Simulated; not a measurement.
# SrHfO3: normal modes, part 4 of 4

The task, for SrHfO3: relax the cell and compute the harmonic modes.

DFT PBE, scalar-relativistic, plane waves, PAW. The steps go on from the part before.

## Step 5: Zero of the scan

Contents of input.yaml:

```yaml
crystal:
  lattice:
    - [-2.8941738521, 2.8941738521, 4.1749544425]
    - [2.8941738521, -2.8941738521, 4.1749544425]
    - [2.8941738521, 2.8941738521, -4.1749544425]
  atoms:
    - { symbol: Sr, position: [0.25, 0.75, 0.5] }
    - { symbol: Sr, position: [0.75, 0.25, 0.5] }
    - { symbol: Hf, position: [0.5, 0.5, 0.0] }
    - { symbol: Hf, position: [0.0, 0.0, 0.0] }
    - { symbol: O, position: [0.6952527826, 0.1952527826, 0.8905055651] }
    - { symbol: O, position: [0.1952527826, 0.3047472174, 0.5] }
    - { symbol: O, position: [0.8047472174, 0.6952527826, 0.5] }
    - { symbol: O, position: [0.3047472174, 0.8047472174, 0.1094944349] }
    - { symbol: O, position: [0.75, 0.75, 0.0] }
    - { symbol: O, position: [0.25, 0.25, 0.0] }
basis:
  ecutwfc: 420
kpoints:
  mp_grid: { grid: [6, 6, 6] }
hamiltonian:
  xc: pbe
scf:
  occupations: { method: gaussian, width: 0.05 }
output:
  forces: true
  stress: true
  eigenvalues: true
  write_density: true
  write_potential: true
  elf: true
  volumetric_format: npy
```

Run with:

```console
> dft run input.yaml --threads 2 --pin off --max-ram 5120MiB --backend cpu --events-out ev --progress --plain --runs-dir out
```

Standard output:

```text
Warning: RAYON_NUM_THREADS=2 ignored (pool sized by the plan → 2); use --threads N
Engine: dft, aarch64-unknown-linux-gnu
Pseudopotentials: kind: paw
Pseudopotential: Sr, paw, valence charge 10, recommended cutoff 420 eV (normal), Sr.paw
Pseudopotential: Hf, paw, valence charge 26, recommended cutoff 420 eV (normal), Hf.paw
Pseudopotential: O, paw, valence charge 6, recommended cutoff 420 eV (normal), O.paw
Functional definition: PBE
  parameter kappa = 0.804
  parameter beta = 0.06672455060314922
  exchange = pbe_x(kappa = kappa, mu = beta*pi^2/3)
  correlation = pbe_c(beta = beta)
Crystal: 10 atoms, lattice volume = 139.882 Å³
Basis set: ecut = 420 eV, 2733 PW (Γ), exchange–correlation on 80×80×80 points (8 copies of the dense FFT grid, shifted against one another)
Bands: 65, of which v1, the nominal top of the filled ones, is band 54 counted from 1 (53 counted from 0)
Symmetry: 16 space group operations
Space group: I4/mcm (ITA 140), of the structure as read, at distance tolerance 5.2e-5 Å
k-points: 30 of 216
Non-local potential: Sr, projectors of the file, l = 0: 3, l = 1: 2, l = 2: 2
Non-local potential: Hf, projectors of the file, l = 0: 3, l = 1: 2, l = 2: 2, l = 3: 3
Non-local potential: O, projectors of the file, l = 0: 2, l = 1: 2, l = 2: 1
PAW form: soft (Blöchl's): semilocal exchange-correlation on the pseudo side does not see the compensation charge
PAW one-centre angular grid: Sr, 110 points (default); XC on 64 Gauss nodes
PAW one-centre angular grid: Hf, 590 points (default); XC on 64 Gauss nodes
PAW one-centre angular grid: O, 110 points (default); XC on 64 Gauss nodes
Initial density: superposition of atomic densities (neutral atoms: chi_scale 0, normalization atom), corrected by the library's trained network
Initial wavefunctions: pseudopotential atomic-orbital guess
Functional: x = pbe(κ = 0.804, μ = 0.2195149727645171), c = pbe(β = 0.06672455060314922)
SCF iter   1: F=—  HF=-41954.194426 eV  |F-HF|=—  |Δ(HF+E_count)|=         —  Δρ=1.16e-3  dr2=1.42e-3  ethr=1.77e-3  ⟨swp⟩=9.6  Hψ=8579  notcnv=0  defer=12
preconditioner: auto → Resta (q_TF=auto, 2.613 Å⁻¹)  ε∞=4.4  [insulator: Δε(μ)=4.105 eV  Ē_g=16.978 eV  σ=0.050 eV  W_gap=1.00  n_scr=50 (ndim 8)  ℏωp=31.4 eV  f_vac=0.015  D(μ)=0.00/eV (n_scr^D=0)  ε∞_Penn≈4.4]
SCF iter   2: F=—  HF=-41954.205142 eV  |F-HF|=—  |Δ(HF+E_count)|=   1.07e-2  Δρ=9.66e-4  dr2=1.11e-3  ethr=1.32e-6  ⟨swp⟩=3.1  Hψ=5114  notcnv=0  defer=29
SCF iter   3: F=—  HF=-41954.205127 eV  |F-HF|=—  |Δ(HF+E_count)|=   1.42e-5  Δρ=3.80e-4  dr2=1.47e-4  ethr=1.02e-6  ⟨swp⟩=2.0  Hψ=2869  notcnv=0  defer=29
SCF iter   4: F=—  HF=-41954.205263 eV  |F-HF|=—  |Δ(HF+E_count)|=   1.35e-4  Δρ=1.57e-4  dr2=2.91e-5  ethr=1.36e-7  ⟨swp⟩=2.3  Hψ=2815  notcnv=0  defer=29
SCF iter   5: F=—  HF=-41954.205303 eV  |F-HF|=—  |Δ(HF+E_count)|=   4.03e-5  Δρ=4.61e-5  dr2=2.60e-6  ethr=2.69e-8  ⟨swp⟩=2.0  Hψ=3429  notcnv=0  defer=29
SCF iter   6: F=—  HF=-41954.205300 eV  |F-HF|=—  |Δ(HF+E_count)|=   2.47e-6  Δρ=1.88e-5  dr2=3.94e-7  ethr=2.41e-9  ⟨swp⟩=2.0  Hψ=3417  notcnv=0  defer=29
SCF iter   7: F=-41954.205301 eV  HF=-41954.205301 eV  |F-HF|=6.42e-9  |Δ(HF+E_count)|=   3.35e-7  Δρ=4.75e-6  dr2=2.60e-8  ethr=9.26e-11  ⟨swp⟩=15.6  Hψ=15578  notcnv=0
SCF 1 converged in 7 iterations: F = -41954.205301 eV  dr2 = 2.60e-8
SCF converged after 7 iterations
Free energy (F): -41954.205301 eV
Harris-Foulkes:  -41954.205301 eV  (|F-HF|=6.42e-9)
Internal energy: -41954.205301 eV  (E = F + TS)
E sigma→0 (E₀):  -41954.205301 eV
Fermi energy:    12.670381 eV
--- Per-component energies (eV) ---
  E_band       = -262.914482
  E_kinetic    = 2385.667142
  E_local      = -16302.437737  (includes V_loc(G=0)·N_el)
  E_nonlocal   = -1793.951770
  E_hartree    = 7161.311380
  E_xc         = -1393.251808
  E_vxc        = -1426.319282  (∫ρ·V_xc dr)
  E_paw        = -20193.045469  (= ΣΔE_a)
  E_vpaw       = 2551.490302  (= ΣTr[D̂ρ^β])
  E_aug_tail   = 0.014843  (compensation charges beyond the density's cutoff)
  E_ewald      = -11818.511881
  E_smearing   = -0.000000  (= −TS)
  E_closure    = 0.000000  (closes the sum)
  Σ components = -41954.205301   (vs F -41954.205301, Δ=0.00e0)
--- Forces (eV/Å), atoms counted from 1 ---
  atom   1  Sr    -0.00000000     0.00000000     0.00000000
  atom   2  Sr    -0.00000000     0.00000000     0.00000000
  atom   3  Hf    -0.00000000     0.00000000    -0.00000000
  atom   4  Hf     0.00000000     0.00000000     0.00000000
  atom   5  O      0.00004683     0.00004683     0.00000000
  atom   6  O     -0.00004683     0.00004683     0.00000000
  atom   7  O      0.00004683    -0.00004683     0.00000000
  atom   8  O     -0.00004683    -0.00004683    -0.00000000
  atom   9  O      0.00000000     0.00000000     0.00000000
  atom  10  O      0.00000000     0.00000000     0.00000000
  max |Σ_I F_I| component: 6.29e-18 eV/Å
--- Stress (GPa, compression-positive) ---
        0.014432       0.000000       0.000000
        0.000000       0.014432       0.000000
        0.000000       0.000000       0.011713
  P = ⅓ Tr σ = 0.0135 GPa (0.135 kbar)
--- Band table (eV; the first three rows and the last of 30) ---
  k-point 0: bands = ["-49.1318", "-49.1297", "-21.9996", "-21.9687", "-18.0508", "-18.0245", "-18.0245", "-17.9329", "-17.8995", "-17.8995", "-6.0165", "-5.7181", "-5.4183", "-4.8289", "-4.8289", "-4.7729", "-4.2026", "-4.2026", "-3.9591", "-3.8212", "-3.8212", "-3.6306", "0.9951", "1.0020", "1.0020", "1.0272", "1.0299", "1.0304", "1.0315", "1.0315", "1.0461", "1.0462", "1.0462", "1.1151", "1.1165", "1.1165", "6.5189", "7.1223", "7.1324", "7.5510", "7.5828", "7.5828", "8.8643", "8.9121", "8.9121", "9.7410", "9.9347", "9.9347", "10.1279", "10.5042", "10.5444", "10.5444", "10.5777", "10.5777", "14.7284", "14.7284", "15.0707", "15.5334", "15.9710", "17.2934", "17.4333", "17.4333", "17.5418", "17.7286", "18.2775"]
  k-point 1: bands = ["-49.1316", "-49.1299", "-21.9974", "-21.9711", "-18.0523", "-18.0261", "-17.9917", "-17.9328", "-17.9318", "-17.8983", "-6.0406", "-5.6406", "-5.3704", "-5.0180", "-4.9178", "-4.8780", "-4.1496", "-4.0329", "-3.9540", "-3.8549", "-3.7675", "-3.5169", "0.9958", "1.0026", "1.0195", "1.0280", "1.0296", "1.0311", "1.0322", "1.0335", "1.0440", "1.0441", "1.0464", "1.0815", "1.1147", "1.1160", "6.5803", "7.1049", "7.3966", "7.6632", "7.7296", "7.7347", "8.4578", "8.8294", "8.9022", "9.4853", "9.5170", "9.7672", "9.9499", "10.3457", "10.3493", "10.4120", "10.4510", "10.5923", "14.8042", "15.2255", "15.5483", "16.0994", "16.3443", "17.2773", "17.3915", "17.6045", "17.8136", "18.2351", "18.2608"]
  k-point 2: bands = ["-49.1312", "-49.1303", "-21.9929", "-21.9759", "-18.0552", "-18.0294", "-17.9980", "-17.9294", "-17.9249", "-17.8959", "-6.1549", "-5.4954", "-5.3995", "-5.2734", "-5.1040", "-4.8477", "-4.0408", "-3.9438", "-3.8892", "-3.7967", "-3.6506", "-3.3291", "0.9970", "1.0034", "1.0277", "1.0290", "1.0293", "1.0293", "1.0367", "1.0396", "1.0397", "1.0400", "1.0475", "1.0666", "1.1144", "1.1154", "6.5623", "7.0360", "7.0661", "7.3675", "8.1186", "8.3186", "8.7043", "8.7737", "8.9898", "9.1211", "9.1482", "9.2186", "9.4020", "9.8544", "10.1102", "10.3138", "10.3437", "10.6117", "14.9807", "16.2010", "16.3688", "16.8232", "17.1442", "17.2419", "17.6126", "17.9605", "18.2441", "18.4156", "18.4647"]
  k-point 29: bands = ["-49.1313", "-49.1302", "-21.9907", "-21.9784", "-18.0563", "-18.0297", "-18.0297", "-17.9238", "-17.8953", "-17.8953", "-6.3075", "-5.6562", "-5.3344", "-5.1046", "-5.1046", "-4.7943", "-4.0179", "-4.0179", "-3.9068", "-3.6369", "-3.6369", "-3.3252", "1.0029", "1.0050", "1.0050", "1.0287", "1.0291", "1.0300", "1.0353", "1.0353", "1.0420", "1.0420", "1.0465", "1.0977", "1.1165", "1.1165", "6.7485", "6.8141", "6.9001", "7.1414", "8.4057", "8.4057", "8.7409", "8.8345", "8.8345", "8.9170", "8.9170", "9.4535", "9.5868", "9.5868", "9.7553", "10.4624", "10.5061", "10.5061", "15.4324", "16.5154", "16.5154", "17.0767", "17.1284", "17.2344", "17.5795", "17.5795", "17.7751", "18.3820", "18.4949"]
```

Wall time 13 s (2 threads of Arm Neoverse V1, shared host); peak memory 0.56 GiB.

Axes a, b and c in the maps are those of this run's conventional cell (a, b, c = 5.788, 5.788, 8.350 Å).

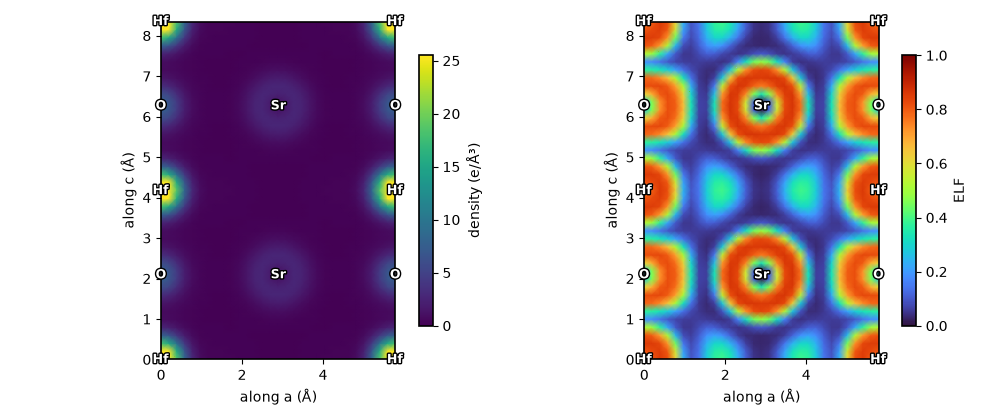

Density (left) and ELF (right) in a lattice plane of the grid's cell (edges 5.79 and 8.35 Å, at 0.000 of the third edge), which holds Sr and Hf and O. Only atoms in the plane are labelled; the density scale stops at 25.51 e/Å³. Both are smooth fields of the valence electrons: close to the nuclei they are not physical.

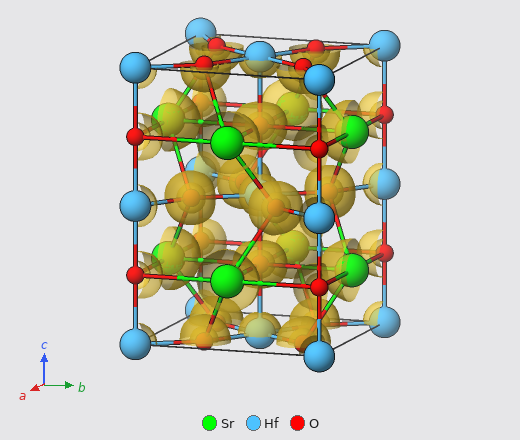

Surface of ELF = 0.77, drawn in one cell.

Maxima of ELF outside the ion cores: 0.83 in the shell around O, 0.6 Å from O.

The reference gives a free energy of -41954.2053 eV, pressure 0.01 GPa, largest force 0.000 eV/Å and gap on the mesh 4.12 eV.

## Step 6: Normal modes

Contents of input.yaml:

```yaml
crystal:
  lattice:
    - [-2.8941738521, 2.8941738521, 4.1749544425]
    - [2.8941738521, -2.8941738521, 4.1749544425]
    - [2.8941738521, 2.8941738521, -4.1749544425]
  atoms:
    - { symbol: Sr, position: [0.25, 0.75, 0.5] }
    - { symbol: Sr, position: [0.75, 0.25, 0.5] }
    - { symbol: Hf, position: [0.5, 0.5, 0.0] }
    - { symbol: Hf, position: [0.0, 0.0, 0.0] }
    - { symbol: O, position: [0.6952527826, 0.1952527826, 0.8905055652] }
    - { symbol: O, position: [0.1952527826, 0.3047472174, 0.5] }
    - { symbol: O, position: [0.8047472174, 0.6952527826, 0.5] }
    - { symbol: O, position: [0.3047472174, 0.8047472174, 0.1094944348] }
    - { symbol: O, position: [0.75, 0.75, 0.0] }
    - { symbol: O, position: [0.25, 0.25, 0.0] }
basis:
  ecutwfc: 420
kpoints:
  mp_grid: { grid: [6, 6, 6] }
hamiltonian:
  xc: pbe
scf:
  occupations: { method: gaussian, width: 0.05 }
output:
  eigenvalues: true
phonons:
  method: fd
  supercell: [1, 1, 1]
  amplitude: 0.02
  eigenvectors: true
  dielectric: false
```

Run with:

```console
> dft run input.yaml --threads 2 --pin off --max-ram 5120MiB --backend cpu --events-out ev --progress --plain --runs-dir out
```

Standard output (excerpt; [...] marks lines left out):

```text
Warning: RAYON_NUM_THREADS=2 ignored (pool sized by the plan → 2); use --threads N
[...]
[... 5 set-up lines as earlier in the session ...]
[...]
Crystal: 10 atoms, lattice volume = 139.882 Å³
[...]
  Γ frequencies (cm⁻¹): -80.94 -80.94 0.00 0.00 0.00 92.85 92.85 122.11 122.11 128.82 133.99 172.95 172.95 203.40 203.40 209.00 220.79 242.96 244.77 247.05 247.05 379.33 379.33 401.69 506.51 506.51 536.88 563.43 572.14 794.35
  density of states and harmonic sums: on the 13×13×15 q-mesh, interpolated from the force constants of a 1×1×1 supercell (no non-analytic term)
  largest difference from the sums on the solved wave vectors: F 7.19e-1 eV, S 1.11e-3 and C_V 3.89e-4 eV/K
[...]
```

Wall time 4.6 min (2 threads of Arm Neoverse V1, shared host); peak memory 0.99 GiB.

Wavenumbers in cm⁻¹, from the file of eigenvectors (i: imaginary; no LO–TO term): 1: 81i, 2: 81i, 3: 0, 4: 0, 5: 0, 6: 93, 7: 93, 8: 122, 9: 122, 10: 129, 11: 134, 12: 173, 13: 173, 14: 203, 15: 203, 16: 209, 17: 221, 18: 243, 19: 245, 20: 247, 21: 247, 22: 379, 23: 379, 24: 402, 25: 507, 26: 507, 27: 537, 28: 563, 29: 572, 30: 794. Three modes near zero are the rigid translations.

## Step 7: Summary of results

This closing draws on all 4 parts. Changes of volume or cell count from the first structure of part 1.

```
                                                                                                                       quantity                                                                                                 value
                                                                                                    relaxed cell (conventional)                             a = 5.788 Å, b = 5.788 Å, c = 8.350 Å, α = 90.00°, β = 90.00°, γ = 90.00°
                                                                                                           space group (0.01 Å)                                                                                      I4/mcm (No. 140)
                                                                                                                         volume                                                                                         13.99 Å³/atom
                                                        formation energy (elements from runs with the same settings, not shown)                                                                                         -3.32 eV/atom
                                                                                                                          modes                                                                               30 from 81i to 794 cm⁻¹
step 4, run with ecutwfc 250 eV, occupations.method fermi_dirac, occupations.width 0.01, dr2_threshold 1.0e-11 (against step 3)  +1.27 eV/atom; the pressure goes from 0.0 to -0.5 GPa; the gap on the mesh goes from 4.12 to 4.02 eV
```

**Reading.** The cell grew by 3.2 % in volume on relaxing. 2 modes are unstable at this geometry, the strongest at 81i cm⁻¹. Spin-orbit coupling is left out, which matters for the bands of Hf.
